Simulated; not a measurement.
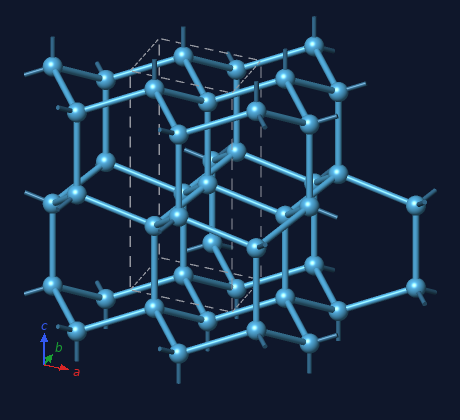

The net above was derived from one of the structures below (computed or model cells, partly hypothetical) by pruning terminal atoms and folding two-connected atoms into edges (only the bonds listed count; of a layer or chain structure one layer or chain is shown).

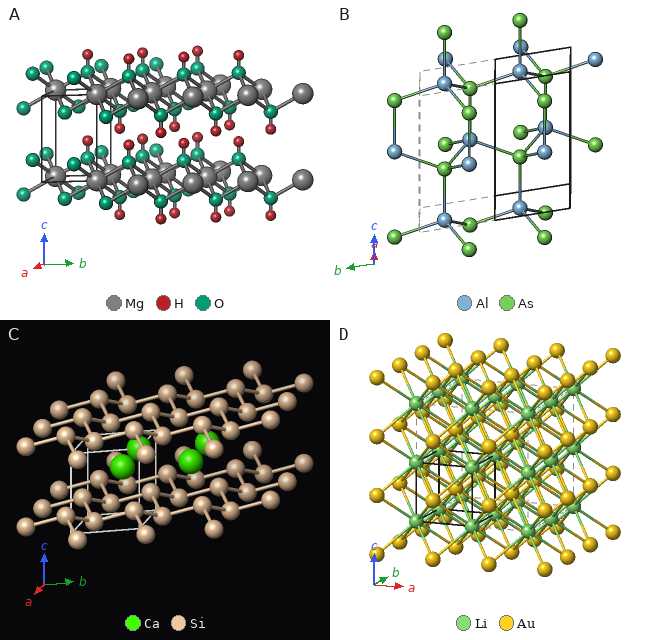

A: MgH2O2 (bonds: H–O below 1.1 Å and Mg–O below 2.4 Å)
B: AlAs (bonds: Al–As below 2.8 Å)
C: CaSi2 (bonds: Si–Si below 2.6 Å)
D: LiAu (bonds: Au–Li below 2.9 Å)
All are geometries used in or obtained from electronic-structure calculations.

Question: Which structure gives this net?

Answer: B, AlAs: a uninodal 4-connected, three-periodic net; Al and As are 4-connected nodes. It is the lon net, known from lonsdaleite, wurtzite and tridymite. The others give a binodal (3,6)-connected, two-periodic (layers) net (A), a uninodal 3-connected, two-periodic (layers) net (C) and a uninodal 8-connected, three-periodic net (D).

Run times: 4 timed runs behind this (inputs of 2 to 5 atoms) took 8 to 41 s of wall time each, on one thread of Arm Neoverse V1 or Arm Neoverse V2 (where recorded). Some hosts were shared with other jobs. The program was a development build.
